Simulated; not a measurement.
LaSb

The calculation's input:

```
crystal:
  lattice:
    - [4.1141310365, 0.0, 0.0]
    - [0.0, 4.1141310365, 0.0]
    - [0.0, 0.0, 3.4563538033]
  atoms:
    - { symbol: La, position: [0.0, 0.0, 0.0] }
    - { symbol: Sb, position: [0.5, 0.5, 0.5] }
hamiltonian:
  xc: pbe
  pseudopotentials: { kind: paw }
kpoints:
  mp_grid: { grid: [7, 7, 8] }
scf:
  occupations: { method: fermi_dirac, width: 0.05 }
output:
  forces: true
  stress: true
  eigenvalues: true
  write_density: true
  write_potential: true
  elf: true
  volumetric_format: npy
```

Command:

```sh
dft run input.yaml --threads 2 --pin off --max-ram 5120MiB --backend cpu --events-out ev --progress --plain --runs-dir out
```

Below, planes, directions and counts refer to the conventional cell (a = 4.11 Å, b = 4.11 Å, c = 3.46 Å, α = 90.00°, β = 90.00°, γ = 90.00°).

Space group P4/mmm; a cell that goes back to a database of computed crystals (as listed there, or changed since), not necessarily the ambient phase; computed pressure about 2 GPa in this cell.

The calculation used an electronic-structure code, Kohn-Sham DFT of a periodic cell, PBE, built-in PAW.

In a PAW calculation such maps are meaningful between the atoms, not at the nuclei.

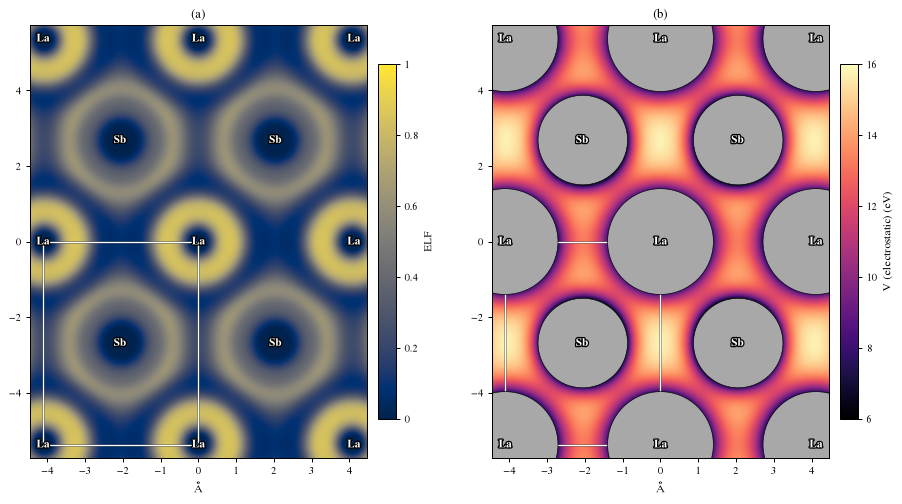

Figure 1. (a) ELF; (b) electrostatic potential energy of an electron on the (011) plane of the conventional cell. Grey discs cover the atomic cores in the potential map.

Q: Read the bonding off the picture.

A:
- The plane passes through La and Sb nuclei.
- La–Sb (3.38 Å): the ELF peaks at about 0.60 in the valence shell of Sb, 1.4 Å from its nucleus, and drops to about 0.15 between the two atoms: no localised pair shows between them.
- The features right at La lie inside the PAW spheres, where the map follows smoothed inner orbitals and isn't to be read closely.
- Outside the cores the potential energy rises away from the atoms and is highest about 2.0 Å from the nearest atoms; its zero is arbitrary.

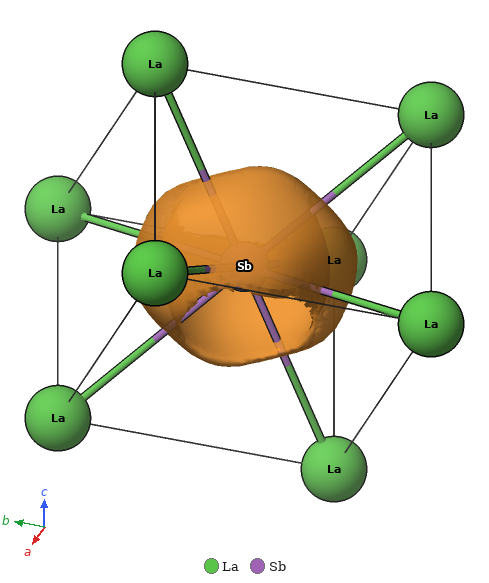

Figure 2. Isosurface of the ELF at 0.55 (orange), seen at an oblique angle. Only the valence region is drawn (cores and ρ < 0.01 e/Å³ removed). Sticks mark near contacts.

Q: Where are the electrons localised?

A: At this value the surface marks out one region wrapped around Sb (its valence shell), counted in one cell of 2 atoms. Any copies at cell faces, edges or corners count once.

Q: Does the calculation give a band gap?

A: It is gapless in this calculation (a metal or semimetal).

Cost: the PBE single point behind this (2 atoms in its input) took 2.6 s of wall time on 2 threads of Arm Neoverse V1, with a peak memory of 0.37 GiB. The host was shared, so the time is rough. The program was a development build.
